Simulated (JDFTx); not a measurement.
# Run report: Li2S, geometry relaxation (part 1 of 2)

The run: geometry relaxation of Li2S (Fm-3m, 3 atoms in the cell). Method and program: Kohn-Sham DFT of a periodic cell, PBE with D3(BJ), PseudoDojo-SR-PBE-0.5-standard, no spin polarisation (JDFTx 1.7.0 (patched build)).

The structure derives from an entry of the Crystallography Open Database.

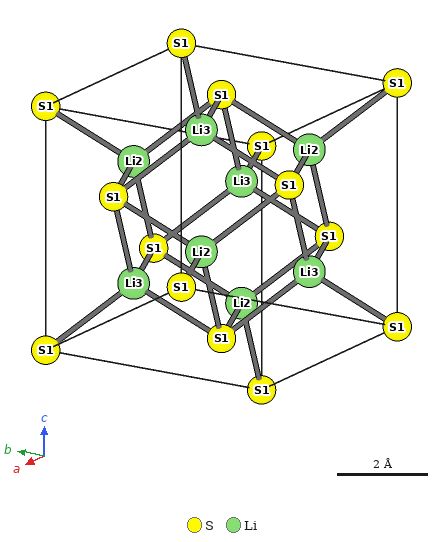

*The structure as given in the input (ball-and-stick view of the cell 4 times as large as that of the calculation, set on its symmetry axes, seen at an oblique angle; atoms are numbered from 1 in the order of the input).*

Near neighbours in the crystal (not all of them lie inside the picture): S has 8 Li at 2.46 Å; Li has 4 S at 2.46 Å.

Results in brief:

```json
{"quantity": "outcome", "value": "converged"}
{"quantity": "space group (tolerance 0.01 Å)", "value": "Fm-3m (225)"}
{"quantity": "electrons treated", "value": "12"}
{"quantity": "free energy", "value": "−676.1058 eV"}
{"quantity": "gap on the k-point mesh", "value": "3.34 eV"}
{"quantity": "pressure", "value": "0.00 GPa"}
{"quantity": "final volume", "value": "43.19 Å³"}
{"quantity": "largest force (length of the vector) at the end", "value": "under 0.001 eV/Å"}
{"quantity": "final cell", "value": "a = 3.938 Å, b = 3.938 Å, c = 3.938 Å, α = 60.00°, β = 60.00°, γ = 60.00°"}
{"quantity": "hardware", "value": "1 thread of Arm Neoverse V2, 24 GiB of memory available, shared host"}
```

Input:
```
include Li2S.lattice
coords-type Lattice
include Li2S.ionpos

ion-species pseudo/S.upf
ion-species pseudo/Li.upf
elec-cutoff 37 296
elec-ex-corr gga-PBE
van-der-waals D3BJ
kpoint-folding 8 8 8
elec-smearing Fermi 0.0018374661
elec-n-bands 11
electronic-SCF nIterations 100 energyDiffThreshold 1e-09
electronic-minimize nIterations 30 energyDiffThreshold 1e-7
forces-output-coords Cartesian
lattice-minimize nIterations 40 energyDiffThreshold 1e-6

dump-name run.$VAR
dump End Ecomponents EigStats BandEigs Kpoints Forces Stress ElecDensity Dtot KEdensity
```

File Li2S.lattice:
```
lattice \
    0.0000000000     5.3753259615     5.3753259615 \
    5.3753259615     0.0000000000     5.3753259615 \
    5.3753259615     5.3753259615     0.0000000000
```

File Li2S.ionpos:
```
ion S      0.0000000000     0.0000000000     0.0000000000 1
ion Li     0.7500000000     0.7500000000     0.7500000000 1
ion Li     0.2500000000     0.2500000000     0.2500000000 1
```

Command:
```bash
jdftx -c 1 -i Li2S.in -o Li2S.out
```

Log:
```
*************** JDFTx 1.7.0 (patched build) ***************

Input parsed successfully to the following command list (including defaults):
[... the input with its defaults ...]

---------- Setting up symmetries ----------

Found 48 point-group symmetries of the bravais lattice
Found 48 space-group symmetries with basis
Applied RMS atom displacement 0 bohrs to make symmetries exact.

---------- Initializing the Grid ----------
R =
[            0      5.37533      5.37533  ]
[      5.37533            0      5.37533  ]
[      5.37533      5.37533            0  ]
unit cell volume = 310.631
G =
[  -0.584447   0.584447   0.584447  ]
[   0.584447  -0.584447   0.584447  ]
[   0.584447   0.584447  -0.584447  ]
Minimum fftbox size, Smin = [  60  60  60  ]
Chosen fftbox size, S = [  60  60  60  ]

---------- Initializing tighter grid for wavefunction operations ----------
R =
[            0      5.37533      5.37533  ]
[      5.37533            0      5.37533  ]
[      5.37533      5.37533            0  ]
unit cell volume = 310.631
G =
[  -0.584447   0.584447   0.584447  ]
[   0.584447  -0.584447   0.584447  ]
[   0.584447   0.584447  -0.584447  ]
Minimum fftbox size, Smin = [  44  44  44  ]
Chosen fftbox size, S = [  48  48  48  ]

---------- Exchange Correlation functional ----------
Initalized PBE GGA exchange.
Initalized PBE GGA correlation.

---------- Setting up pseudopotentials ----------
Width of ionic core gaussian charges (only for fluid interactions / plotting) set to 0

Reading pseudopotential file 'pseudo/S.upf':
  'S' pseudopotential, 'PBE' functional
  Generated using ONCVPSP code by D. R. Hamann
  6 valence electrons, 2 orbitals, 6 projectors, 1001 radial grid points, with lMax = 2
    3S    l: 0   occupation:  2.0   eigenvalue: -0.634163
    3P    l: 1   occupation:  4.0   eigenvalue: -0.257567
  Core radius for overlap checks: 1.43 bohrs.

Reading pseudopotential file 'pseudo/Li.upf':
  'Li' pseudopotential, 'PBE' functional
  Generated using ONCVPSP code by D. R. Hamann
  3 valence electrons, 2 orbitals, 4 projectors, 1001 radial grid points, with lMax = 1
    1S    l: 0   occupation:  2.0   eigenvalue: -1.905623
    2S    l: 0   occupation:  1.0   eigenvalue: -0.105624
  Core radius for overlap checks: 1.34 bohrs.

Initialized 2 species with 3 total atoms.

Folded 1 k-points by 8x8x8 to 512 k-points.

---------- Setting up k-points, bands, fillings ----------
Reduced to 29 k-points under symmetry.
Computing the number of bands and number of electrons
Calculating initial fillings.
nElectrons:  12.000000   nBands: 11   nStates: 29

----- Setting up reduced wavefunction bases (one per k-point) -----
average nbasis = 3340.330 , ideal nbasis = 3339.189

Initializing DFT-D3(BJ) calculator:
	Parameters set for gga-PBE functional
	s6:  1.000  s8:  0.787
	a1:  0.429  a2:  4.441
	Per-atom parameters loaded for:
	 S:  sqrtQ[a0]:  4.041  Rcov[a0]:  1.928  CN: [ 0.00 0.99 1.99 ]
	Li:  sqrtQ[a0]:  5.020  Rcov[a0]:  2.268  CN: [ 0.00 0.99 ]

---------- Setting up ewald sum ----------
Optimum gaussian width for ewald sums = 2.281849 bohr.
Real space sum over 1331 unit cells with max indices [  5  5  5  ]
Reciprocal space sum over 3375 terms with max indices [  7  7  7  ]

Computing DFT-D3 correction:
# coordination-number S 7.844
# coordination-number Li 9.667 9.667
# diagonal-C6 S 125.81
# diagonal-C6 Li 85.32 85.32
EvdW_6 =   -0.017643
EvdW_8 =   -0.011442

---------- Allocating electronic variables ----------
Initializing wave functions:  linear combination of atomic orbitals
Note: number of bands (11) exceeds available atomic orbitals (8)
S pseudo-atom occupations:   s ( 2 )  p ( 4 )
Li pseudo-atom occupations:   s ( 2 1 )
	FillingsUpdate:  mu: +0.238015871  nElectrons: 12.000000
LCAOMinimize: Iter:   0  F: -24.7425408687961266  |grad|_K:  4.977e-03  alpha:  1.000e+00
	FillingsUpdate:  mu: +0.215291895  nElectrons: 12.000000
LCAOMinimize: Iter:   1  F: -24.7707728363554267  |grad|_K:  9.302e-05  alpha:  5.990e-01  linmin: -3.058e-01  cgtest:  8.623e-01
LCAOMinimize: Encountered beta<0, resetting CG.
[... 4 lines of inner loops ...]
LCAOMinimize: Encountered beta<0, resetting CG.
	FillingsUpdate:  mu: +0.214951243  nElectrons: 12.000000
LCAOMinimize: Iter:   4  F: -24.7707823032714849  |grad|_K:  1.001e-07  alpha:  8.505e-01  linmin: -5.386e-04  cgtest:  4.520e-03
LCAOMinimize: Converged (|Delta F|<1.000000e-06 for 2 iters).

--------- Lattice Minimization ---------

Computing DFT-D3 correction:
# coordination-number S 7.844
# coordination-number Li 9.667 9.667
# diagonal-C6 S 125.81
# diagonal-C6 Li 85.32 85.32
EvdW_6 =   -0.017643
EvdW_8 =   -0.011442

-------- Electronic minimization -----------
Will mix electronic density at each iteration.
	FillingsUpdate:  mu: +0.214951243  nElectrons: 12.000000
	FillingsUpdate:  mu: +0.166295774  nElectrons: 12.000000
SCF: Cycle:  0   F: -24.822904726276843   dF: -5.212e-02   |Residual|: 1.152e-01   |deigs|: 1.573e-01
	FillingsUpdate:  mu: +0.153525618  nElectrons: 12.000000
SCF: Cycle:  1   F: -24.843794872111882   dF: -2.089e-02   |Residual|: 3.105e-02   |deigs|: 2.037e-02
	FillingsUpdate:  mu: +0.153776611  nElectrons: 12.000000
SCF: Cycle:  2   F: -24.845514954305393   dF: -1.720e-03   |Residual|: 6.510e-03   |deigs|: 6.433e-03
	FillingsUpdate:  mu: +0.154378034  nElectrons: 12.000000
SCF: Cycle:  3   F: -24.845525800581761   dF: -1.085e-05   |Residual|: 1.197e-03   |deigs|: 1.193e-03
	FillingsUpdate:  mu: +0.154554717  nElectrons: 12.000000
SCF: Cycle:  4   F: -24.845527374372217   dF: -1.574e-06   |Residual|: 6.172e-04   |deigs|: 2.003e-04
	FillingsUpdate:  mu: +0.154859232  nElectrons: 12.000000
SCF: Cycle:  5   F: -24.845527887119331   dF: -5.127e-07   |Residual|: 1.568e-04   |deigs|: 2.004e-04
	FillingsUpdate:  mu: +0.154893528  nElectrons: 12.000000
SCF: Cycle:  6   F: -24.845528009405133   dF: -1.223e-07   |Residual|: 6.056e-05   |deigs|: 5.935e-05
	FillingsUpdate:  mu: +0.154935851  nElectrons: 12.000000
SCF: Cycle:  7   F: -24.845528055332885   dF: -4.593e-08   |Residual|: 1.074e-05   |deigs|: 5.101e-05
	FillingsUpdate:  mu: +0.154938844  nElectrons: 12.000000
SCF: Cycle:  8   F: -24.845528068362718   dF: -1.303e-08   |Residual|: 6.353e-06   |deigs|: 4.120e-05
	FillingsUpdate:  mu: +0.154937116  nElectrons: 12.000000
SCF: Cycle:  9   F: -24.845528074119574   dF: -5.757e-09   |Residual|: 2.653e-06   |deigs|: 8.185e-05
	FillingsUpdate:  mu: +0.154938285  nElectrons: 12.000000
SCF: Cycle: 10   F: -24.845528075582877   dF: -1.463e-09   |Residual|: 1.592e-06   |deigs|: 7.567e-05
	FillingsUpdate:  mu: +0.154938278  nElectrons: 12.000000
SCF: Cycle: 11   F: -24.845528076408556   dF: -8.257e-10   |Residual|: 7.858e-07   |deigs|: 3.774e-05
	FillingsUpdate:  mu: +0.154938315  nElectrons: 12.000000
SCF: Cycle: 12   F: -24.845528076566779   dF: -1.582e-10   |Residual|: 8.358e-07   |deigs|: 3.195e-05
SCF: Converged (|Delta E|<1.000000e-09 for 2 iters).

Setting wave functions to eigenvectors of Hamiltonian

Computing DFT-D3 correction:
# coordination-number S 7.844
# coordination-number Li 9.667 9.667
# diagonal-C6 S 125.81
# diagonal-C6 Li 85.32 85.32
EvdW_6 =   -0.017643
EvdW_8 =   -0.011442
# Lattice vectors:
R =
[            0      5.37533      5.37533  ]
[      5.37533            0      5.37533  ]
[      5.37533      5.37533            0  ]
unit cell volume = 310.631

# Strain tensor in Cartesian coordinates:
[            0            0            0  ]
[            0            0            0  ]
[            0            0            0  ]

# Stress tensor in Cartesian coordinates [Eh/a0^3]:
[  8.93896e-05            0            0  ]
[            0  8.93896e-05            0  ]
[            0            0  8.93896e-05  ]

# Ionic positions in lattice coordinates:
ion S   0.000000000000000   0.000000000000000   0.000000000000000 1
ion Li   0.750000000000000   0.750000000000000   0.750000000000000 1
ion Li   0.250000000000000   0.250000000000000   0.250000000000000 1

# Forces in Cartesian coordinates:
force S   0.000000000000000   0.000000000000000  -0.000000000000000 1
force Li   0.000000000000000  -0.000000000000000  -0.000000000000000 1
force Li   0.000000000000000  -0.000000000000000  -0.000000000000000 1

# Energy components:
   Eewald =      -15.1124385804103643
       EH =        4.7862145067495696
     Eloc =      -15.2542971553596161
      Enl =       -7.7628022712176161
     EvdW =       -0.0290855243019905
      Exc =       -6.5894195870141630
 Exc_core =        0.7449992144890413
       KE =       14.3713013204983593
-------------------------------------
     Etot =      -24.8455280765667794
       TS =        0.0000000000000001
-------------------------------------
        F =      -24.8455280765667794

LatticeMinimize: Iter:   0  F: -24.845528076566779  |grad|_K:  7.101e-03

#--- Lowdin population analysis ---
# oxidation-state S -1.151
# oxidation-state Li +0.648 +0.648

Computing DFT-D3 correction:
# coordination-number S 7.848
# coordination-number Li 9.679 9.679
# diagonal-C6 S 125.81
# diagonal-C6 Li 85.32 85.32
EvdW_6 =   -0.017677
EvdW_8 =   -0.011466

-------- Electronic minimization -----------
Will mix electronic density at each iteration.
	FillingsUpdate:  mu: +0.154938315  nElectrons: 12.000000
	FillingsUpdate:  mu: +0.155359567  nElectrons: 12.000000
SCF: Cycle:  0   F: -24.845577664467477   dF: -3.390e-06   |Residual|: 3.223e-04   |deigs|: 1.568e-04
	FillingsUpdate:  mu: +0.155359816  nElectrons: 12.000000
SCF: Cycle:  1   F: -24.845577824588911   dF: -1.601e-07   |Residual|: 9.831e-05   |deigs|: 1.301e-04
	FillingsUpdate:  mu: +0.155360258  nElectrons: 12.000000
SCF: Cycle:  2   F: -24.845577842033912   dF: -1.745e-08   |Residual|: 1.573e-05   |deigs|: 5.825e-05
	FillingsUpdate:  mu: +0.155360678  nElectrons: 12.000000
SCF: Cycle:  3   F: -24.845577842370560   dF: -3.366e-10   |Residual|: 5.197e-06   |deigs|: 3.392e-05
	FillingsUpdate:  mu: +0.155360850  nElectrons: 12.000000
SCF: Cycle:  4   F: -24.845577842490080   dF: -1.195e-10   |Residual|: 2.045e-06   |deigs|: 2.996e-05
SCF: Converged (|Delta E|<1.000000e-09 for 2 iters).

Setting wave functions to eigenvectors of Hamiltonian

Computing DFT-D3 correction:
# coordination-number S 7.848
# coordination-number Li 9.679 9.679
# diagonal-C6 S 125.81
# diagonal-C6 Li 85.32 85.32
EvdW_6 =   -0.017677
EvdW_8 =   -0.011466
LatticeMinimize: 	Wolfe criterion not satisfied: alpha: 1  (E-E0)/|gdotd0|: -0.986833  gdotd/gdotd0: 0.972902 (taking cubic step)

Computing DFT-D3 correction:
# coordination-number S 7.857
# coordination-number Li 9.704 9.704
# diagonal-C6 S 125.81
# diagonal-C6 Li 85.32 85.32
EvdW_6 =   -0.017746
EvdW_8 =   -0.011512

-------- Electronic minimization -----------
Will mix electronic density at each iteration.
	FillingsUpdate:  mu: +0.155360850  nElectrons: 12.000000
	FillingsUpdate:  mu: +0.156205368  nElectrons: 12.000000
SCF: Cycle:  0   F: -24.845672622028133   dF: -1.372e-05   |Residual|: 6.531e-04   |deigs|: 1.344e-04
	FillingsUpdate:  mu: +0.156206267  nElectrons: 12.000000
SCF: Cycle:  1   F: -24.845673229518695   dF: -6.075e-07   |Residual|: 1.941e-04   |deigs|: 1.056e-04
	FillingsUpdate:  mu: +0.156207070  nElectrons: 12.000000
SCF: Cycle:  2   F: -24.845673296648254   dF: -6.713e-08   |Residual|: 2.999e-05   |deigs|: 4.669e-05
	FillingsUpdate:  mu: +0.156207945  nElectrons: 12.000000
SCF: Cycle:  3   F: -24.845673297689643   dF: -1.041e-09   |Residual|: 1.103e-05   |deigs|: 1.931e-05
	FillingsUpdate:  mu: +0.156208223  nElectrons: 12.000000
SCF: Cycle:  4   F: -24.845673298096038   dF: -4.064e-10   |Residual|: 4.648e-06   |deigs|: 1.740e-05
	FillingsUpdate:  mu: +0.156208243  nElectrons: 12.000000
SCF: Cycle:  5   F: -24.845673298179324   dF: -8.329e-11   |Residual|: 1.375e-06   |deigs|: 1.829e-05
SCF: Converged (|Delta E|<1.000000e-09 for 2 iters).

Setting wave functions to eigenvectors of Hamiltonian

Computing DFT-D3 correction:
# coordination-number S 7.857
# coordination-number Li 9.704 9.704
# diagonal-C6 S 125.81
# diagonal-C6 Li 85.32 85.32
EvdW_6 =   -0.017746
EvdW_8 =   -0.011512
LatticeMinimize: 	Wolfe criterion not satisfied: alpha: 3  (E-E0)/|gdotd0|: -2.87967  gdotd/gdotd0: 0.918665 (taking cubic step)

Computing DFT-D3 correction:
# coordination-number S 7.874
# coordination-number Li 9.752 9.752
# diagonal-C6 S 125.81
# diagonal-C6 Li 85.32 85.32
EvdW_6 =   -0.017883
EvdW_8 =   -0.011606

-------- Electronic minimization -----------
Will mix electronic density at each iteration.
	FillingsUpdate:  mu: +0.156208243  nElectrons: 12.000000
	FillingsUpdate:  mu: +0.157905649  nElectrons: 12.000000
SCF: Cycle:  0   F: -24.845845191955469   dF: -5.597e-05   |Residual|: 1.301e-03   |deigs|: 3.693e-04
	FillingsUpdate:  mu: +0.157907730  nElectrons: 12.000000
SCF: Cycle:  1   F: -24.845847525814825   dF: -2.334e-06   |Residual|: 3.902e-04   |deigs|: 1.859e-04
	FillingsUpdate:  mu: +0.157909234  nElectrons: 12.000000
SCF: Cycle:  2   F: -24.845847790194803   dF: -2.644e-07   |Residual|: 6.168e-05   |deigs|: 8.151e-05
	FillingsUpdate:  mu: +0.157910916  nElectrons: 12.000000
SCF: Cycle:  3   F: -24.845847793917677   dF: -3.723e-09   |Residual|: 2.348e-05   |deigs|: 1.836e-05
	FillingsUpdate:  mu: +0.157911394  nElectrons: 12.000000
SCF: Cycle:  4   F: -24.845847795499203   dF: -1.582e-09   |Residual|: 1.206e-05   |deigs|: 1.435e-05
	FillingsUpdate:  mu: +0.157911392  nElectrons: 12.000000
SCF: Cycle:  5   F: -24.845847795796232   dF: -2.970e-10   |Residual|: 9.313e-06   |deigs|: 1.297e-05
	FillingsUpdate:  mu: +0.157911370  nElectrons: 12.000000
SCF: Cycle:  6   F: -24.845847795826607   dF: -3.038e-11   |Residual|: 7.847e-06   |deigs|: 1.254e-05
SCF: Converged (|Delta E|<1.000000e-09 for 2 iters).

Setting wave functions to eigenvectors of Hamiltonian

Computing DFT-D3 correction:
# coordination-number S 7.874
# coordination-number Li 9.752 9.752
# diagonal-C6 S 125.81
# diagonal-C6 Li 85.32 85.32
EvdW_6 =   -0.017883
EvdW_8 =   -0.011606
# Lattice vectors:
R =
[            0      5.35257      5.35257  ]
[      5.35257            0      5.35257  ]
[      5.35257      5.35257            0  ]
unit cell volume = 306.703

# Strain tensor in Cartesian coordinates:
[   -0.0042326            0            0  ]
[            0   -0.0042326            0  ]
[            0            0   -0.0042326  ]

# Stress tensor in Cartesian coordinates [Eh/a0^3]:
[  7.32273e-05            0            0  ]
[            0  7.32273e-05            0  ]
[            0            0  7.32273e-05  ]

# Ionic positions in lattice coordinates:
ion S   0.000000000000000   0.000000000000000   0.000000000000000 1
ion Li   0.750000000000000   0.750000000000000   0.750000000000000 1
ion Li   0.250000000000000   0.250000000000000   0.250000000000000 1

# Forces in Cartesian coordinates:
force S   0.000000000000000   0.000000000000000  -0.000000000000000 1
force Li  -0.000000000000000   0.000000000000000  -0.000000000000000 1
force Li  -0.000000000000000   0.000000000000000  -0.000000000000000 1

# Energy components:
   Eewald =      -15.1766754068325298
       EH =        4.7598251391991955
     Eloc =      -15.1707982116798554
      Enl =       -7.7632982066960814
     EvdW =       -0.0294892361401981
      Exc =       -6.5938849197899154
 Exc_core =        0.7449992251305603
       KE =       14.3834738209822088
-------------------------------------
     Etot =      -24.8458477958266073
       TS =        0.0000000000000001
-------------------------------------
        F =      -24.8458477958266073

LatticeMinimize: Iter:   1  F: -24.845847795826607  |grad|_K:  5.744e-03  alpha:  7.000e+00  linmin: -1.000e+00

#--- Lowdin population analysis ---
# oxidation-state S -1.152
# oxidation-state Li +0.649 +0.649

Computing DFT-D3 correction:
# coordination-number S 7.984
# coordination-number Li 10.092 10.092
# diagonal-C6 S 125.81
# diagonal-C6 Li 85.32 85.32
EvdW_6 =   -0.018920
EvdW_8 =   -0.012313
```
